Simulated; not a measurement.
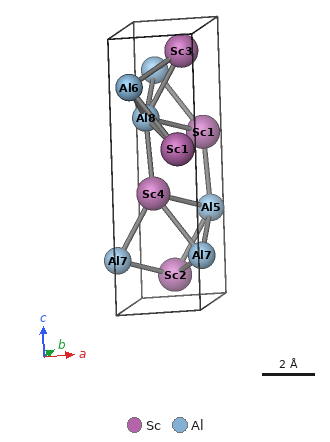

Figure 1. The input geometry of run 1 (ball-and-stick view of the cell of the calculation, seen slightly off an axis; atoms are numbered from 1 in the order of the input). An atom can appear more than once, as a periodic image. Near neighbours in the periodic cell (some may lie outside the picture): Sc has 7 Al at 2.92 to 3.05 Å; Sc has 6 Al at 2.92 to 3.05 Å and 1 Sc at 2.18 Å; Al has 2 Al at 2.66 Å and 7 Sc at 2.92 to 3.05 Å; Al has 2 Al at 2.66 Å and 6 Sc at 2.92 to 3.05 Å.

**ScAl: a changed input and its effect**

System: ScAl (8 atoms in the cell).
Method of run 1: DFT r2SCAN, scalar-relativistic, plane waves, PAW, no spin polarisation.

The structure derives from a Materials Project entry. Text and figures count atoms from 1; the logs count them from 0 in places.

### Input, run 1
```yaml
crystal:
  lattice:
    - [-3.3680407196, 0.0, 0.0]
    - [0.0, 0.0, -4.3405568767]
    - [-1.1225679718, -11.0374270824, 1.446707607]
  atoms:
    - { symbol: Sc, position: [-0.1965440126, 0.9465440126, 0.5896910069] }
    - { symbol: Sc, position: [0.4701059874, 0.7798940126, 0.0896910069] }
    - { symbol: Sc, position: [-0.3034059874, 0.5534059874, 0.9103089931] }
    - { symbol: Sc, position: [0.3632440126, 0.3867559874, 0.4103089931] }
    - { symbol: Al, position: [-0.1065953615, 0.8565953615, 0.3198180664] }
    - { symbol: Al, position: [0.2267546385, 1.0232453615, 0.8198180664] }
    - { symbol: Al, position: [-0.0600546385, 0.3100546385, 0.1801819336] }
    - { symbol: Al, position: [0.2732953615, 0.4767046385, 0.6801819336] }
basis:
  ecutwfc: 500
kpoints:
  mp_grid: { grid: [14, 11, 5] }
hamiltonian:
  xc: r2scan
scf:
  occupations: { method: gaussian, width: 0.15 }
output:
  forces: true
  stress: true
  eigenvalues: true
```

Command:
```bash
dft run input.yaml --threads 2 --pin off --max-ram 5120MiB --backend cpu --events-out ev --progress --plain --runs-dir out
```

Hardware: 2 threads of AMD EPYC (Zen 5), 32 GiB of memory available, shared host.

### Output, shortened to warnings, some set-up lines, iterations and results (run 1)
```
Basis set: ecut = 500 eV, 4071 PW (Γ), exchange–correlation on 100×128×360 points (64 copies of the dense FFT grid, shifted against one another)
Symmetry: 2 space group operations
k-points: 386 of 770
Initial density: superposition of atomic densities (neutral atoms: chi_scale 0, normalization atom), corrected by the library's trained network
[...]
SCF iter   1: F=—  HF=-10725.139507 eV  |F-HF|=—  |Δ(HF+E_count)|=         —  Δρ=1.26e-2  dr2=1.71e0  dr2_τ=4.68e-2  ethr=1.77e-3  ⟨swp⟩=5.7  Hψ=58133  notcnv=0
SCF iter   2: F=—  HF=-10725.234934 eV  |F-HF|=—  |Δ(HF+E_count)|=   9.54e-2  Δρ=7.16e-3  dr2=1.97e-1  dr2_τ=1.22e-2  ethr=1.77e-3  ⟨swp⟩=2.1  Hψ=19049  notcnv=0  defer=609
SCF iter   3: F=—  HF=-10725.226310 eV  |F-HF|=—  |Δ(HF+E_count)|=   8.62e-3  Δρ=3.26e-3  dr2=9.68e-2  dr2_τ=9.73e-4  ethr=3.52e-4  ⟨swp⟩=2.0  Hψ=16900  notcnv=0  defer=609
SCF iter   4: F=—  HF=-10725.222792 eV  |F-HF|=—  |Δ(HF+E_count)|=   3.52e-3  Δρ=1.71e-3  dr2=1.47e-2  dr2_τ=1.18e-4  ethr=1.73e-4  ⟨swp⟩=1.0  Hψ=13287  notcnv=0  defer=609
SCF iter   5: F=—  HF=-10725.221487 eV  |F-HF|=—  |Δ(HF+E_count)|=   1.30e-3  Δρ=3.97e-4  dr2=5.87e-4  dr2_τ=5.53e-6  ethr=2.63e-5  ⟨swp⟩=2.3  Hψ=17060  notcnv=0  defer=609
SCF iter   6: F=—  HF=-10725.221451 eV  |F-HF|=—  |Δ(HF+E_count)|=   3.59e-5  Δρ=9.24e-5  dr2=2.10e-5  dr2_τ=4.17e-7  ethr=1.05e-6  ⟨swp⟩=2.1  Hψ=17810  notcnv=0  defer=609
SCF iter   7: F=—  HF=-10725.221452 eV  |F-HF|=—  |Δ(HF+E_count)|=   8.21e-7  Δρ=2.20e-5  dr2=3.16e-6  dr2_τ=2.92e-8  ethr=3.75e-8  ⟨swp⟩=2.7  Hψ=23932  notcnv=0  defer=608
SCF iter   8: F=-10725.221452 eV  HF=-10725.221452 eV  |F-HF|=2.23e-8  |Δ(HF+E_count)|=   3.54e-7  Δρ=4.50e-6  dr2=5.42e-8  dr2_τ=1.10e-9  ethr=1.79e-10  ⟨swp⟩=9.8  Hψ=63427  …
SCF 1 converged in 8 iterations: F = -10725.221452 eV  dr2 = 5.42e-8
SCF converged after 8 iterations
Free energy (F): -10725.221452 eV
Harris-Foulkes:  -10725.221452 eV  (|F-HF|=2.23e-8)
Internal energy: -10725.132818 eV  (E = F + TS)
E sigma→0 (E₀):  -10725.177135 eV
Entropy (-TS):   -0.088635 eV (-11.079 meV/atom)
Fermi energy:    8.602465 eV
--- Per-component energies (eV) ---
  E_band       = -692.907816
  E_kinetic    = 1140.467616
  E_local      = -3972.394128  (includes V_loc(G=0)·N_el)
  E_nonlocal   = 371.536821
  E_hartree    = 1460.885230
  E_xc         = -548.354170
  E_vxc        = -691.649491  (∫ρ·V_xc dr)
  E_paw        = -5751.803126  (= ΣΔE_a)
  E_vpaw       = -504.596651  (= ΣTr[D̂ρ^β])
  E_aug_tail   = 0.000016  (compensation charges beyond the density's cutoff)
  E_vtau       = 41.961861  (kinetic-family band-sum trace: ∫τ·v_τ [+ j·A + Jᵃ·Aᵃ] dr)
  E_ewald      = -3424.276677
  E_core_change = -1.194400  (= ΣΔE_core)
  E_smearing   = -0.088635  (= −TS)
  E_closure    = -0.000000  (closes the sum)
  Σ components = -10725.221452   (vs F -10725.221452, Δ=0.00e0)
--- Forces (eV/Å), atoms counted from 1 ---
  atom   1  Sc    -0.02902697    -0.08614258     0.03580691
  atom   2  Sc     1.47160404    -2.47810231    -1.82507105
  atom   3  Sc    -1.47160404     2.47810231     1.82507105
  atom   4  Sc     0.02902697     0.08614258    -0.03580691
  atom   5  Al    -0.02160343     0.17723463     0.02223516
  atom   6  Al    -0.02807892    -0.44716698     0.23757506
  atom   7  Al     0.02807892     0.44716698    -0.23757506
  atom   8  Al     0.02160343    -0.17723463    -0.02223516
  max |Σ_I F_I| component: 1.11e-16 eV/Å
--- Stress (GPa, compression-positive) ---
       -1.319145      -3.031174       0.021257
       -3.031174       0.719208       4.603802
        0.021256       4.603802       0.820661
  P = ⅓ Tr σ = 0.0736 GPa (0.736 kbar)
```

The input of run 2 differs as follows (lines with − go, lines with + come):
```diff
-    - [-1.1225679718, -11.0374270824, 1.446707607]
+    - [-0.561452388, -11.0374270824, 0.7235708313]
-    - { symbol: Sc, position: [-0.1965440126, 0.9465440126, 0.5896910069] }
-    - { symbol: Sc, position: [0.4701059874, 0.7798940126, 0.0896910069] }
-    - { symbol: Sc, position: [-0.3034059874, 0.5534059874, 0.9103089931] }
-    - { symbol: Sc, position: [0.3632440126, 0.3867559874, 0.4103089931] }
-    - { symbol: Al, position: [-0.1065953615, 0.8565953615, 0.3198180664] }
-    - { symbol: Al, position: [0.2267546385, 1.0232453615, 0.8198180664] }
-    - { symbol: Al, position: [-0.0600546385, 0.3100546385, 0.1801819336] }
-    - { symbol: Al, position: [0.2732953615, 0.4767046385, 0.6801819336] }
+    - { symbol: Sc, position: [-0.0983014909, 0.8483014909, 0.5896910069] }
+    - { symbol: Sc, position: [0.4850485091, 0.7649514909, 0.0896910069] }
+    - { symbol: Sc, position: [-0.1517485091, 0.4017485091, 0.9103089931] }
+    - { symbol: Sc, position: [0.4316014909, 0.3183985091, 0.4103089931] }
+    - { symbol: Al, position: [-0.0533136717, 0.8033136717, 0.3198180664] }
+    - { symbol: Al, position: [0.3633363283, 0.8866636717, 0.8198180664] }
+    - { symbol: Al, position: [-0.0300363283, 0.2800363283, 0.1801819336] }
+    - { symbol: Al, position: [0.3866136717, 0.3633863283, 0.6801819336] }
```

Predict how the results change.

With the same functional and potentials, run 2 lies 220.5 meV per atom lower. The pressure goes from 0.07 to −0.16 GPa. The largest force goes from 3.411 to 1.343 eV/Å. The number of SCF iterations is the same. The plane waves at Γ go from 4071 to 4073.

### Output, shortened to warnings, some set-up lines, iterations and results (run 2)
```
Basis set: ecut = 500 eV, 4073 PW (Γ), exchange–correlation on 100×128×324 points (64 copies of the dense FFT grid, shifted against one another)
Symmetry: 2 space group operations
k-points: 386 of 770
Initial density: superposition of atomic densities (neutral atoms: chi_scale 0, normalization atom), corrected by the library's trained network
[...]
SCF iter   1: F=—  HF=-10726.891729 eV  |F-HF|=—  |Δ(HF+E_count)|=         —  Δρ=9.98e-3  dr2=4.89e-1  dr2_τ=3.40e-2  ethr=1.77e-3  ⟨swp⟩=5.7  Hψ=58342  notcnv=0
SCF iter   2: F=—  HF=-10726.988346 eV  |F-HF|=—  |Δ(HF+E_count)|=   9.66e-2  Δρ=4.49e-3  dr2=5.40e-2  dr2_τ=3.32e-3  ethr=8.74e-4  ⟨swp⟩=3.0  Hψ=28412  notcnv=0  defer=416
SCF iter   3: F=—  HF=-10726.986090 eV  |F-HF|=—  |Δ(HF+E_count)|=   2.26e-3  Δρ=2.35e-3  dr2=3.11e-2  dr2_τ=6.26e-4  ethr=9.65e-5  ⟨swp⟩=2.0  Hψ=15575  notcnv=0  defer=416
SCF iter   4: F=—  HF=-10726.985686 eV  |F-HF|=—  |Δ(HF+E_count)|=   4.05e-4  Δρ=9.03e-4  dr2=1.83e-3  dr2_τ=8.23e-5  ethr=5.56e-5  ⟨swp⟩=1.0  Hψ=13488  notcnv=0  defer=416
SCF iter   5: F=—  HF=-10726.985778 eV  |F-HF|=—  |Δ(HF+E_count)|=   9.24e-5  Δρ=1.90e-4  dr2=7.68e-5  dr2_τ=1.15e-6  ethr=3.27e-6  ⟨swp⟩=2.6  Hψ=18055  notcnv=0  defer=416
SCF iter   6: F=—  HF=-10726.985778 eV  |F-HF|=—  |Δ(HF+E_count)|=   8.28e-8  Δρ=5.74e-5  dr2=4.51e-5  dr2_τ=3.97e-7  ethr=1.37e-7  ⟨swp⟩=2.0  Hψ=18441  notcnv=0  defer=416
SCF iter   7: F=—  HF=-10726.985778 eV  |F-HF|=—  |Δ(HF+E_count)|=   6.70e-7  Δρ=1.33e-5  dr2=2.17e-6  dr2_τ=1.17e-8  ethr=8.05e-8  ⟨swp⟩=1.0  Hψ=13480  notcnv=0  defer=416
SCF iter   8: F=-10726.985778 eV  HF=-10726.985778 eV  |F-HF|=2.40e-9  |Δ(HF+E_count)|=   2.19e-8  Δρ=2.72e-6  dr2=1.92e-8  dr2_τ=4.50e-10  ethr=1.79e-10  ⟨swp⟩=7.2  Hψ=54347 …
SCF 1 converged in 8 iterations: F = -10726.985778 eV  dr2 = 1.92e-8
SCF converged after 8 iterations
Free energy (F): -10726.985778 eV
Harris-Foulkes:  -10726.985778 eV  (|F-HF|=2.40e-9)
Internal energy: -10726.893975 eV  (E = F + TS)
E sigma→0 (E₀):  -10726.939876 eV
Entropy (-TS):   -0.091802 eV (-11.475 meV/atom)
Fermi energy:    8.699698 eV
--- Per-component energies (eV) ---
  E_band       = -693.794692
  E_kinetic    = 1135.784213
  E_local      = -3828.217365  (includes V_loc(G=0)·N_el)
  E_nonlocal   = 367.218892
  E_hartree    = 1390.723178
  E_xc         = -548.067686
  E_vxc        = -690.898899  (∫ρ·V_xc dr)
  E_paw        = -5749.627136  (= ΣΔE_a)
  E_vpaw       = -500.881889  (= ΣTr[D̂ρ^β])
  E_aug_tail   = 0.000016  (compensation charges beyond the density's cutoff)
  E_vtau       = 41.754459  (kinetic-family band-sum trace: ∫τ·v_τ [+ j·A + Jᵃ·Aᵃ] dr)
  E_ewald      = -3493.513688
  E_core_change = -1.194400  (= ΣΔE_core)
  E_smearing   = -0.091802  (= −TS)
  E_closure    = -0.000000  (closes the sum)
  Σ components = -10726.985778   (vs F -10726.985778, Δ=0.00e0)
--- Forces (eV/Å), atoms counted from 1 ---
  atom   1  Sc    -0.04466438    -0.03246616    -0.00306651
  atom   2  Sc     0.64414543    -0.70279013    -0.94526925
  atom   3  Sc    -0.64414543     0.70279013     0.94526925
  atom   4  Sc     0.04466438     0.03246616     0.00306651
  atom   5  Al    -0.04915608     0.06416772    -0.01458859
  atom   6  Al     0.03244462    -0.27464171     0.23382275
  atom   7  Al    -0.03244462     0.27464171    -0.23382275
  atom   8  Al     0.04915608    -0.06416772     0.01458859
  max |Σ_I F_I| component: 4.86e-17 eV/Å
--- Stress (GPa, compression-positive) ---
       -0.699565      -1.345959      -0.275930
       -1.345959      -0.627423       3.108612
       -0.275930       3.108612       0.860105
  P = ⅓ Tr σ = -0.1556 GPa (-1.556 kbar)
```

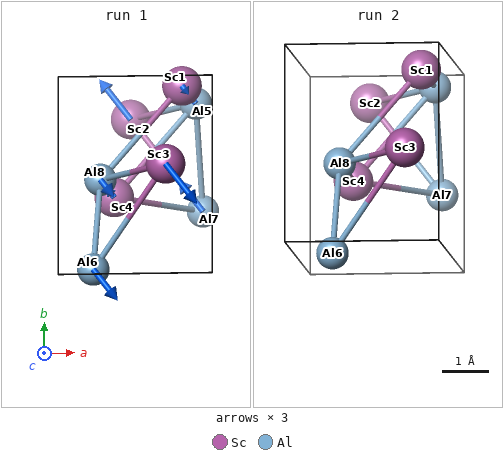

Figure 2. The two input geometries at one scale (ball-and-stick view of the cell of the calculation, along the c axis). The blue arrows on the first give the shifts of the atoms relative to the cell, with their mean removed, magnified 3 times. The largest moves relative to the cell, 0.38 Å, are those of Sc2 and Sc3. Largest moves by element: Sc 0.38 Å, Al 0.29 Å. (The mean shift of all atoms is removed.) The drawn cell changes at constant volume: a stays at 3.368 Å, b stays at 4.341 Å, c 11.188 → 11.075 Å (−1.0 %), α 97.4° → 93.7°, β 84.2° → 87.1°. Among the contacts that change: Sc2–Sc3 2.181 → 2.697 Å, Sc2–Al6 3.497 → 3.116 Å.

### The two runs side by side

```tsv
quantity	run 1	run 2
outcome	converged	converged
free energy per atom (eV)	−1340.6527	−1340.8732
energy per atom, smearing taken to zero (eV)	−1340.6471	−1340.8675
gap on the mesh (eV)	0.00	0.00
pressure (GPa)	0.07	−0.16
largest force (eV/Å)	3.411	1.343
SCF iterations	8	8
irreducible k-points	386	386
plane waves at Γ	4071	4073
wall time (shared host)	46 s	46 s
```
